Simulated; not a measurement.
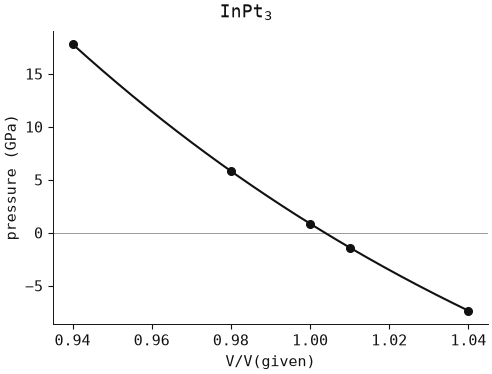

The plot gives the computed pressure against V/V(given) for InPt₃, space group Pm-3m (No. 221).

Structure:
```xyz
4
Lattice="3.9880 0.0000 0.0000 0.0000 3.9880 0.0000 0.0000 0.0000 3.9880" Properties=species:S:1:pos:R:3 pbc="T T T"
In    0.0000    0.0000    0.0000
Pt    1.9940    1.9940    0.0000
Pt    0.0000    1.9940    1.9940
Pt    1.9940    0.0000    1.9940
```

Calculation: periodic Kohn-Sham DFT of a crystal at fixed atoms, scaled to the stated factor times the given cell; pressure positive in compression. Level: PBEsol.

```csv
setting,value
method,all-electron PAW
relativity,scalar
k mesh,10×10×10
occupations,Fermi–Dirac
smearing width,0.05 eV
nucleus,Gaussian
```

V(given) is 15.86 Å³/atom.

From this curve and the settings, what does the calculation give for the largest field gradient Vzz at the same points?

The largest field gradient Vzz rises from −11.389 1e21 V/m² at V/V(given) 0.94 to −8.761 1e21 V/m² at 1.04.

| V/V(given) | largest field gradient Vzz (1e21 V/m²) |
| --- | --- |
| 0.94 | −11.389 |
| 0.98 | −10.292 |
| 1.00 | −9.768 |
| 1.01 | −9.512 |
| 1.04 | −8.761 |

Caveats: field gradient without spin-orbit coupling on heavy atoms; no gap: field gradients move with the k mesh; no spin-orbit coupling on heavy atoms.

Timing: 5 timed runs behind this (inputs of 4 atoms) needed 18 to 33 s of wall time each (median 19 s), on one thread of Arm Neoverse V2. Launch command: `dft run input.yaml --threads 1 --pin off --max-ram 4096MiB --backend cpu --events-out ev --progress --plain --runs-dir out`. The hosts were shared, so the times are rough. The program was a development build.
